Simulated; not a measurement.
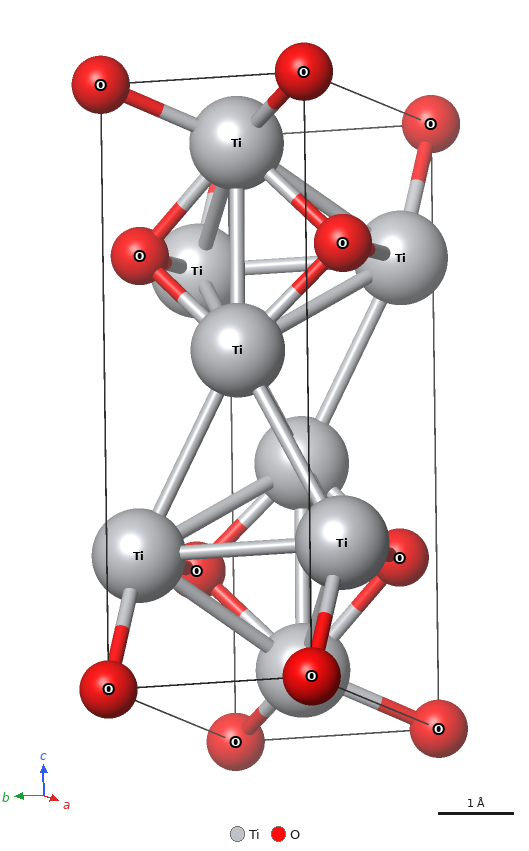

We look at a ball-and-stick model of the crystal from a general direction. The parallelepiped is the conventional unit cell. Cell: a = 4.650 Å, b = 2.938 Å, c = 8.203 Å, α = 90.00°, β = 91.99°, γ = 90.00°.

Give a description of the structure.

It has the composition Ti2O. Its lattice is primitive monoclinic, its space group P2/m (No. 10). The cell has 9 atoms, namely 6 Ti, 3 O. Numbers of contacts at bonding distance: Ti 11 to 15 (mean 13.7) and O 6. Some metal-metal contacts may not be counted.

The structure was taken from a structure listed in the Materials Project. Earlier steps of the study may have refined or changed the cell and positions. A calculation with the program used it as input.

Run time: the r2SCAN single point behind this (9 atoms in its input) took 36 s on 4 threads of Arm Neoverse V1, with a peak memory of 0.89 GiB. The host was shared, so the time is rough. The program was a development build.
